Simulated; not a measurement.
Geometry relaxation of SiC (part 2 of 2)

Continued. System: SiC (slab, 6 atoms in the cell). Method: DFT, PBEsol, plane waves, PAW, no spin polarisation; cutoff 420 eV, 9×9×1 k-mesh, Gaussian smearing of 0.05 eV. The structure derives from an entry of the Crystallography Open Database. The input holds or restrains some coordinates.

Geometry of the input (Å; fractional positions):
```
3.0806  0.0000  0.0000
-1.5403  2.6679  0.0000
0.0000  0.0000  22.6595
C  0.0000  0.0000  0.3751
Si 0.3333  0.6667  0.4029
C  0.3333  0.6667  0.4861
Si 0.6667  0.3333  0.5139
C  0.6667  0.3333  0.5971
Si 0.0000  0.0000  0.6249
```

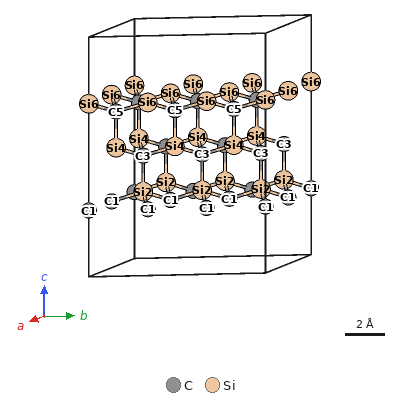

Fig. 1: The geometry at step 2 of the log (ball-and-stick view of the 2 × 3 repeat of the cell, with the vacuum cut short, seen slightly off an axis; atoms are numbered from 1 in the order of the input).

**The program's output, continued**
```
SCF iter   1: F=—  HF=-2601.984149 eV  |F-HF|=—  |Δ(HF+E_count)|=         —  Δρ=1.02e-2  dr2=1.68e0  ethr=3.10e-3  p=0.101 e·Å  D=9.79e-2 V/Å  ΔV_dip=-2.22 eV  dr2_dipole=6.82e-1  V_vac-E_F(+/−)=4.33/6.55 eV  ⟨swp⟩=4.4  Hψ=736  notcnv=0  defer=14
efield: sawtooth ramp at fractional position 0.9800 (handed on by an earlier solve), width 0.0400; the density the first Hamiltonian is built on has a dipole p = 0.101 e·Å; the dipole correction subtracts the counter field D = 9.79e-2 V/Å, which shifts the + side's vacuum level by -2.22 eV against the − side's; the planar-averaged density in the ramp window peaks in size at 5.3e-7 e/Å³
preconditioner: auto → LDOS  [metal: Δε(μ)=0.044 eV  Ē_g=10.478 eV  σ=0.050 eV  W_gap=0.41  n_scr=12 (ndim 8)  ℏωp=13.3 eV  f_vac=0.578  D(μ)=2.86/eV (n_scr^D=12)  β→1.0]
SCF iter   2: F=—  HF=-2601.949667 eV  |F-HF|=—  |Δ(HF+E_count)|=   3.45e-2  Δρ=7.57e-3  dr2=1.39e0  ethr=3.10e-3  p=0.126 e·Å  D=1.22e-1 V/Å  ΔV_dip=-2.76 eV  dr2_dipole=6.11e-1  V_vac-E_F(+/−)=3.90/6.66 eV  ⟨swp⟩=2.3  Hψ=386  notcnv=0  defer=17
SCF iter   3: F=—  HF=-2601.928953 eV  |F-HF|=—  |Δ(HF+E_count)|=   2.07e-2  Δρ=1.79e-3  dr2=5.94e-2  ethr=3.10e-3  p=0.113 e·Å  D=1.10e-1 V/Å  ΔV_dip=-2.49 eV  dr2_dipole=2.67e-2  V_vac-E_F(+/−)=4.12/6.61 eV  ⟨swp⟩=1.5  Hψ=211  notcnv=0  defer=17
SCF iter   4: F=—  HF=-2601.925994 eV  |F-HF|=—  |Δ(HF+E_count)|=   2.96e-3  Δρ=1.01e-3  dr2=1.59e-2  ethr=2.47e-4  p=0.115 e·Å  D=1.12e-1 V/Å  ΔV_dip=-2.53 eV  dr2_dipole=6.56e-3  V_vac-E_F(+/−)=4.09/6.63 eV  ⟨swp⟩=2.1  Hψ=347  notcnv=0  defer=17
SCF iter   5: F=—  HF=-2601.925715 eV  |F-HF|=—  |Δ(HF+E_count)|=   2.78e-4  Δρ=4.01e-4  dr2=1.53e-3  ethr=6.62e-5  p=0.116 e·Å  D=1.12e-1 V/Å  ΔV_dip=-2.55 eV  dr2_dipole=6.15e-4  V_vac-E_F(+/−)=4.09/6.64 eV  ⟨swp⟩=1.5  Hψ=245  notcnv=0  defer=17
SCF iter   6: F=—  HF=-2601.925712 eV  |F-HF|=—  |Δ(HF+E_count)|=   3.53e-6  Δρ=1.02e-4  dr2=2.10e-5  ethr=2.10e-7  p=0.117 e·Å  D=1.13e-1 V/Å  ΔV_dip=-2.57 eV  dr2_dipole=1.97e-6  V_vac-E_F(+/−)=4.07/6.64 eV  ⟨swp⟩=15.7  Hψ=1726  notcnv=0
SCF iter   7: F=-2601.925678 eV  HF=-2601.925723 eV  |F-HF|=4.47e-5  |Δ(HF+E_count)|=   1.11e-5  Δρ=6.43e-5  dr2=3.50e-5  ethr=8.76e-8  p=0.117 e·Å  D=1.13e-1 V/Å  ΔV_dip=-2.57 eV  dr2_dipole=1.52e-5  V_vac-E_F(+/−)=4.08/6.65 eV  ⟨swp⟩=10.6  Hψ=1192  notcnv=0
SCF 3 converged in 7 iterations: F = -2601.925678 eV  dr2 = 3.50e-5
relax step   3: F+E_penalty+E_count = -2601.92567817 eV  Δ(F+E_penalty+E_count) = -2.198e-2 eV  max|allowed force component| = 2.690e-1 eV/Å  Δτ_max = 0.0903 Å  (7 SCF iters, dr2 threshold 5.04e-5 eV, accepted)
iter 1 solved again at ethr=6.91e-4 eV; its pass at ethr=3.10e-3 eV (dr2=1.66e-1 eV) is discarded
SCF iter   1: F=—  HF=-2601.950289 eV  |F-HF|=—  |Δ(HF+E_count)|=         —  Δρ=3.83e-3  dr2=1.46e-1  ethr=6.91e-4  p=0.117 e·Å  D=1.13e-1 V/Å  ΔV_dip=-2.57 eV  dr2_dipole=5.09e-2  V_vac-E_F(+/−)=4.08/6.65 eV  ⟨swp⟩=1.1  Hψ=997  notcnv=0  defer=17
efield: sawtooth ramp at fractional position 0.9800 (handed on by an earlier solve), width 0.0400; the density the first Hamiltonian is built on has a dipole p = 0.117 e·Å; the dipole correction subtracts the counter field D = 1.13e-1 V/Å, which shifts the + side's vacuum level by -2.57 eV against the − side's; the planar-averaged density in the ramp window peaks in size at 6.9e-7 e/Å³
preconditioner: auto → LDOS  [metal: Δε(μ)=0.044 eV  Ē_g=10.517 eV  σ=0.050 eV  W_gap=0.42  n_scr=12 (ndim 8)  ℏωp=13.3 eV  f_vac=0.581  D(μ)=2.66/eV (n_scr^D=10)  β→1.0]
SCF iter   2: F=—  HF=-2602.045105 eV  |F-HF|=—  |Δ(HF+E_count)|=   9.48e-2  Δρ=1.56e-2  dr2=7.80e0  ethr=6.07e-4  p=0.143 e·Å  D=1.39e-1 V/Å  ΔV_dip=-3.15 eV  dr2_dipole=3.69e0  V_vac-E_F(+/−)=3.57/6.72 eV  ⟨swp⟩=3.7  Hψ=442  notcnv=0  defer=17  recentre
SCF iter   3: F=—  HF=-2601.946037 eV  |F-HF|=—  |Δ(HF+E_count)|=   9.91e-2  Δρ=3.54e-3  dr2=2.96e-1  ethr=6.07e-4  p=0.113 e·Å  D=1.10e-1 V/Å  ΔV_dip=-2.49 eV  dr2_dipole=1.32e-1  V_vac-E_F(+/−)=4.15/6.64 eV  ⟨swp⟩=3.5  Hψ=464  notcnv=0  defer=16
SCF iter   4: F=—  HF=-2601.938861 eV  |F-HF|=—  |Δ(HF+E_count)|=   7.18e-3  Δρ=1.18e-3  dr2=2.22e-2  ethr=6.07e-4  p=0.116 e·Å  D=1.13e-1 V/Å  ΔV_dip=-2.56 eV  dr2_dipole=9.51e-3  V_vac-E_F(+/−)=4.08/6.64 eV  ⟨swp⟩=1.2  Hψ=240  notcnv=0  defer=16
SCF iter   5: F=—  HF=-2601.938403 eV  |F-HF|=—  |Δ(HF+E_count)|=   4.59e-4  Δρ=7.48e-4  dr2=1.48e-2  ethr=9.26e-5  p=0.119 e·Å  D=1.15e-1 V/Å  ΔV_dip=-2.61 eV  dr2_dipole=6.86e-3  V_vac-E_F(+/−)=4.03/6.64 eV  ⟨swp⟩=2.0  Hψ=259  notcnv=0  defer=16
SCF iter   6: F=—  HF=-2601.938315 eV  |F-HF|=—  |Δ(HF+E_count)|=   8.80e-5  Δρ=4.14e-4  dr2=4.37e-3  ethr=6.17e-5  p=0.118 e·Å  D=1.15e-1 V/Å  ΔV_dip=-2.60 eV  dr2_dipole=2.02e-3  V_vac-E_F(+/−)=4.04/6.64 eV  ⟨swp⟩=1.2  Hψ=209  notcnv=0  defer=16
SCF iter   7: F=—  HF=-2601.938250 eV  |F-HF|=—  |Δ(HF+E_count)|=   6.42e-5  Δρ=1.67e-4  dr2=6.23e-4  ethr=1.82e-5  p=0.118 e·Å  D=1.15e-1 V/Å  ΔV_dip=-2.60 eV  dr2_dipole=2.85e-4  V_vac-E_F(+/−)=4.05/6.64 eV  ⟨swp⟩=1.7  Hψ=255  notcnv=0  defer=16
SCF iter   8: F=—  HF=-2601.938239 eV  |F-HF|=—  |Δ(HF+E_count)|=   1.14e-5  Δρ=6.40e-5  dr2=6.90e-5  ethr=2.60e-6  p=0.118 e·Å  D=1.14e-1 V/Å  ΔV_dip=-2.59 eV  dr2_dipole=3.04e-5  V_vac-E_F(+/−)=4.05/6.64 eV  ⟨swp⟩=1.1  Hψ=207  notcnv=0  defer=16
iter 9 did not close the SCF: its close was put off until two iterations running show no level that it waits for move by more than its bar (scf_convergence_deferred on its scf_iter line)
SCF iter   9: F=-2601.938238 eV  HF=-2601.938240 eV  |F-HF|=1.68e-6  |Δ(HF+E_count)|=   9.84e-7  Δρ=1.60e-5  dr2=1.85e-6  ethr=2.70e-8  p=0.118 e·Å  D=1.14e-1 V/Å  ΔV_dip=-2.59 eV  dr2_dipole=4.53e-7  V_vac-E_F(+/−)=4.05/6.64 eV  ⟨swp⟩=14.7  Hψ=1435  notcnv=0
SCF iter  10: F=-2601.938240 eV  HF=-2601.938240 eV  |F-HF|=5.07e-8  |Δ(HF+E_count)|=   1.08e-7  Δρ=4.96e-6  dr2=1.32e-7  ethr=7.69e-9  p=0.118 e·Å  D=1.14e-1 V/Å  ΔV_dip=-2.59 eV  dr2_dipole=3.99e-8  V_vac-E_F(+/−)=4.05/6.64 eV  ⟨swp⟩=5.8  Hψ=964  notcnv=0
SCF 4 converged in 10 iterations: F = -2601.938240 eV  dr2 = 1.32e-7
relax step   4: F+E_penalty+E_count = -2601.93824006 eV  Δ(F+E_penalty+E_count) = -1.256e-2 eV  max|allowed force component| = 5.400e-2 eV/Å  Δτ_max = 0.0579 Å  (10 SCF iters, dr2 threshold 6.49e-6 eV, accepted)
SCF iter   1: F=—  HF=-2601.938790 eV  |F-HF|=—  |Δ(HF+E_count)|=         —  Δρ=7.84e-4  dr2=1.70e-2  ethr=1.20e-4  p=0.118 e·Å  D=1.14e-1 V/Å  ΔV_dip=-2.59 eV  dr2_dipole=7.82e-3  V_vac-E_F(+/−)=4.05/6.64 eV  ⟨swp⟩=2.5  Hψ=541  notcnv=0  defer=18
efield: sawtooth ramp at fractional position 0.9800 (handed on by an earlier solve), width 0.0400; the density the first Hamiltonian is built on has a dipole p = 0.118 e·Å; the dipole correction subtracts the counter field D = 1.14e-1 V/Å, which shifts the + side's vacuum level by -2.59 eV against the − side's; the planar-averaged density in the ramp window peaks in size at 1.5e-7 e/Å³
preconditioner: auto → LDOS  [metal: Δε(μ)=0.048 eV  Ē_g=10.504 eV  σ=0.050 eV  W_gap=0.45  n_scr=12 (ndim 8)  ℏωp=13.3 eV  f_vac=0.581  D(μ)=2.66/eV (n_scr^D=10)  β→1.0]
SCF iter   2: F=—  HF=-2601.944630 eV  |F-HF|=—  |Δ(HF+E_count)|=   5.84e-3  Δρ=4.52e-3  dr2=6.32e-1  ethr=7.09e-5  p=0.125 e·Å  D=1.21e-1 V/Å  ΔV_dip=-2.75 eV  dr2_dipole=2.93e-1  V_vac-E_F(+/−)=3.92/6.67 eV  ⟨swp⟩=1.4  Hψ=323  notcnv=0  defer=17  recentre
SCF iter   3: F=—  HF=-2601.938569 eV  |F-HF|=—  |Δ(HF+E_count)|=   6.06e-3  Δρ=2.75e-4  dr2=1.91e-3  ethr=7.09e-5  p=0.118 e·Å  D=1.15e-1 V/Å  ΔV_dip=-2.61 eV  dr2_dipole=8.73e-4  V_vac-E_F(+/−)=4.03/6.64 eV  ⟨swp⟩=1.7  Hψ=214  notcnv=0  defer=17
SCF iter   4: F=—  HF=-2601.938513 eV  |F-HF|=—  |Δ(HF+E_count)|=   5.63e-5  Δρ=3.98e-5  dr2=7.64e-6  ethr=7.96e-6  p=0.119 e·Å  D=1.15e-1 V/Å  ΔV_dip=-2.62 eV  dr2_dipole=2.11e-6  V_vac-E_F(+/−)=4.03/6.65 eV  ⟨swp⟩=2.1  Hψ=285  notcnv=0  defer=17
SCF iter   5: F=—  HF=-2601.938514 eV  |F-HF|=—  |Δ(HF+E_count)|=   1.02e-6  Δρ=2.06e-5  dr2=5.08e-6  ethr=3.18e-8  p=0.119 e·Å  D=1.15e-1 V/Å  ΔV_dip=-2.62 eV  dr2_dipole=2.22e-6  V_vac-E_F(+/−)=4.03/6.65 eV  ⟨swp⟩=2.8  Hψ=393  notcnv=0  defer=17
SCF iter   6: F=—  HF=-2601.938514 eV  |F-HF|=—  |Δ(HF+E_count)|=   5.62e-8  Δρ=8.25e-6  dr2=4.60e-7  ethr=2.12e-8  p=0.119 e·Å  D=1.15e-1 V/Å  ΔV_dip=-2.62 eV  dr2_dipole=1.39e-7  V_vac-E_F(+/−)=4.03/6.65 eV  ⟨swp⟩=1.0  Hψ=199  notcnv=0  defer=17
SCF iter   7: F=—  HF=-2601.938514 eV  |F-HF|=—  |Δ(HF+E_count)|=   1.78e-7  Δρ=5.51e-6  dr2=2.90e-7  ethr=4.17e-10  p=0.119 e·Å  D=1.15e-1 V/Å  ΔV_dip=-2.62 eV  dr2_dipole=1.14e-7  V_vac-E_F(+/−)=4.03/6.65 eV  ⟨swp⟩=12.6  Hψ=1285  notcnv=0
SCF iter   8: F=—  HF=-2601.938514 eV  |F-HF|=—  |Δ(HF+E_count)|=   9.39e-8  Δρ=3.09e-6  dr2=1.66e-7  ethr=1.21e-9  p=0.119 e·Å  D=1.15e-1 V/Å  ΔV_dip=-2.62 eV  dr2_dipole=7.76e-8  V_vac-E_F(+/−)=4.03/6.65 eV  ⟨swp⟩=1.0  Hψ=199  notcnv=0
SCF iter   9: F=-2601.938514 eV  HF=-2601.938514 eV  |F-HF|=3.55e-8  |Δ(HF+E_count)|=   7.34e-9  Δρ=1.37e-6  dr2=2.99e-8  ethr=4.17e-10  p=0.119 e·Å  D=1.15e-1 V/Å  ΔV_dip=-2.62 eV  dr2_dipole=1.36e-8  V_vac-E_F(+/−)=4.03/6.65 eV  ⟨swp⟩=6.8  Hψ=866  notcnv=0
SCF 5 converged in 9 iterations: F = -2601.938514 eV  dr2 = 2.99e-8
relax step   5: F+E_penalty+E_count = -2601.93851407 eV  Δ(F+E_penalty+E_count) = -2.740e-4 eV  max|allowed force component| = 9.745e-3 eV/Å  Δτ_max = 0.0095 Å  (9 SCF iters, accepted)
SCF converged after 9 iterations
Free energy (F): -2601.938514 eV
Harris-Foulkes:  -2601.938514 eV  (|F-HF|=3.55e-8)
Internal energy: -2601.934987 eV  (E = F + TS)
E sigma→0 (E₀):  -2601.936750 eV
Entropy (-TS):   -0.003527 eV (-0.588 meV/atom)
Fermi energy:    -0.088479 eV
Dipole field:    D = 0.115613 V/Å  (p = 0.118988 e·Å, saw-weighted, corrected)
Work function:   Φ+ = 4.0288 eV   Φ− = 6.6485 eV
Levels:          The Fermi level and band energies are counted from a zero that moves with the ramp; work functions are not
--- Per-component energies (eV) ---
  E_band       = -160.041107
  E_kinetic    = 397.433762
  E_local      = -11246.933632  (includes V_loc(G=0)·N_el)
  E_nonlocal   = 157.411941
  E_hartree    = 5440.566011
  E_xc         = -310.054988
  E_vxc        = -322.302040  (∫ρ·V_xc dr)
  E_paw        = -1782.164338  (= ΣΔE_a)
  E_vpaw       = -26.840277  (= ΣTr[D̂ρ^β])
  E_aug_tail   = 0.000038  (compensation charges beyond the density's cutoff)
  E_efield     = 0.006878  (sawtooth field / dipole correction)
  E_vefield    = 0.059772  (∫n·V_field dr)
  E_ewald      = 4741.641358
  E_core_change = 0.157983  (= ΣΔE_core)
  E_smearing   = -0.003527  (= −TS)
  E_closure    = -0.000000  (closes the sum)
  Σ components = -2601.938514   (vs F -2601.938514, Δ=0.00e0)
--- Forces (eV/Å), atoms counted from 1 ---
  atom   1  C      0.00000000     0.00000000     2.47697642
  atom   2  Si    -0.00000000    -0.00000000    -3.47134084
  atom   3  C     -0.00000000     0.00000000     0.99844757
  atom   4  Si     0.00000000    -0.00000000    -0.00267141
  atom   5  C     -0.00000000     0.00000000     0.00824918
  atom   6  Si     0.00000000    -0.00000000    -0.00974456
  max |Σ_I F_I| component: 8.36e-5 eV/Å
--- Band table (eV; the first three rows and the last of 12) ---
  k-point 0: bands = ["-16.5441", "-15.1046", "-12.8199", "-8.4567", "-5.1685", "-2.8809", "-2.8809", "-2.0199", "-2.0199", "-1.1475", "0.0069", "0.0069", "0.3177", "3.7809", "4.0037", "4.8076", "5.2579", "5.7168"]
  k-point 1: bands = ["-16.3332", "-14.9023", "-12.6172", "-8.2839", "-5.0848", "-3.8081", "-3.1752", "-2.9857", "-2.2498", "-1.1107", "-0.7359", "-0.2194", "0.3768", "4.0359", "4.0854", "5.0911", "5.4373", "5.4730"]
  k-point 2: bands = ["-15.7119", "-14.3121", "-12.0264", "-7.8518", "-6.0464", "-4.8603", "-4.5267", "-3.7828", "-2.7684", "-2.7121", "-0.7276", "-0.5068", "0.2556", "2.8325", "4.1229", "4.7240", "5.5988", "5.8879"]
  k-point 11: bands = ["-12.6470", "-12.0468", "-9.7426", "-9.1774", "-8.5841", "-7.6679", "-6.5501", "-6.4847", "-5.1938", "-3.9329", "-3.3408", "-0.6260", "0.2999", "3.2808", "3.6210", "4.3301", "6.6692", "6.7550"]
--- Relaxed structure (5 steps of the walk, 5 accepted, 0 SCFs on fresh bases) ---
  F+E_penalty+E_count = -2601.93851407 eV   max|allowed force component| = 9.745e-3 eV/Å
  atoms:
    - { symbol: C, position: [0.0, 0.0, 0.37511925090000003] }
    - { symbol: Si, position: [0.33333333333333337, 0.6666666666666667, 0.40287052850000005] }
    - { symbol: C, position: [0.33333333333333337, 0.6666666666666667, 0.48612436120000013] }
    - { symbol: Si, position: [0.6666666666666667, 0.33333333333333337, 0.5116580975536718] }
    - { symbol: C, position: [0.6666666666666667, 0.33333333333333337, 0.5987168236945449] }
    - { symbol: Si, position: [-3.0713485458631764e-18, 1.2994039528107415e-33, 0.6211197132188608] }
```

**Trajectory as extended XYZ (Å, eV, eV/Å), 5 frames, from step=1 to step=5**
```
6
Lattice="3.0806 0.0000 0.0000 -1.5403 2.6679 0.0000 0.0000 0.0000 22.6595" Properties=species:S:1:pos:R:3:forces:R:3 step=1 energy=-2601.86681
C     0.0000    0.0000    8.5000    0.0000   0.0000   2.4533
Si    0.0000    1.7786    9.1288    0.0000   0.0000  -3.1340
C     0.0000    1.7786   11.0153    0.0000   0.0000   1.1446
Si    1.5403    0.8893   11.6441    0.0000   0.0000  -0.9997
C     1.5403    0.8893   13.5306    0.0000   0.0000   1.2325
Si    0.0000    0.0000   14.1595    0.0000   0.0000  -0.6972
6
Lattice="3.0806 0.0000 0.0000 -1.5403 2.6679 0.0000 0.0000 0.0000 22.6595" Properties=species:S:1:pos:R:3:forces:R:3 step=2 energy=-2601.90370
C     0.0000    0.0000    8.5000    0.0000   0.0000   2.4540
Si    0.0000    1.7786    9.1288    0.0000   0.0000  -3.2496
C     0.0000    1.7786   11.0153    0.0000   0.0000   0.9923
Si    1.5403    0.8893   11.6218    0.0000   0.0000  -0.6749
C     1.5403    0.8893   13.5257    0.0000   0.0000   0.8982
Si    0.0000    0.0000   14.1171    0.0000   0.0000  -0.4212
6
Lattice="3.0806 0.0000 0.0000 -1.5403 2.6679 0.0000 0.0000 0.0000 22.6595" Properties=species:S:1:pos:R:3:forces:R:3 step=3 energy=-2601.92568
C     0.0000    0.0000    8.5000    0.0000   0.0000   2.4919
Si    0.0000    1.7786    9.1288    0.0000   0.0000  -3.4873
C     0.0000    1.7786   11.0153    0.0000   0.0000   1.2387
Si    1.5403    0.8893   11.6055    0.0000   0.0000   0.2077
C     1.5403    0.8893   13.6160    0.0000   0.0000  -0.1863
Si    0.0000    0.0000   14.1416    0.0000   0.0000  -0.2690
6
Lattice="3.0806 0.0000 0.0000 -1.5403 2.6679 0.0000 0.0000 0.0000 22.6595" Properties=species:S:1:pos:R:3:forces:R:3 step=4 energy=-2601.93824
C     0.0000    0.0000    8.5000    0.0000   0.0000   2.4775
Si    0.0000    1.7786    9.1288    0.0000   0.0000  -3.4604
C     0.0000    1.7786   11.0153    0.0000   0.0000   1.0263
Si    1.5403    0.8893   11.5968    0.0000   0.0000  -0.0090
C     1.5403    0.8893   13.5699    0.0000   0.0000   0.0197
Si    0.0000    0.0000   14.0837    0.0000   0.0000  -0.0540
6
Lattice="3.0806 0.0000 0.0000 -1.5403 2.6679 0.0000 0.0000 0.0000 22.6595" Properties=species:S:1:pos:R:3:forces:R:3 step=5 energy=-2601.93851
C     0.0000    0.0000    8.5000    0.0000   0.0000   2.4770
Si    0.0000    1.7786    9.1288    0.0000   0.0000  -3.4713
C     0.0000    1.7786   11.0153    0.0000   0.0000   0.9984
Si    1.5403    0.8893   11.5939    0.0000   0.0000  -0.0027
C     1.5403    0.8893   13.5666    0.0000   0.0000   0.0082
Si    0.0000    0.0000   14.0742    0.0000   0.0000  -0.0097
```

**Summary**

| quantity | value |
| --- | --- |
| outcome | converged under the restraints of the input |
| electrons treated | 24 |
| free energy | −2601.9385 eV |
| Fermi energy | −0.088 eV |
| gap on the k-point mesh | none (metallic) |
| final volume | 186.23 Å³ |
| largest force (length of the vector) at the end, held atoms and coordinates included | 3.471 eV/Å |
| hardware | 2 threads of Intel Xeon @ 2.90GHz (Ice Lake), 192 GiB of memory available, shared host |
| wall time | 20 s (CPU time 39 s) |
| peak memory | 0.62 GiB |

**Remarks**

Settings noted for this run: basis.xc_grid set to 4; scf.initial_density.chi_scale set to 0.0. The electronic state found may not be the lowest one.
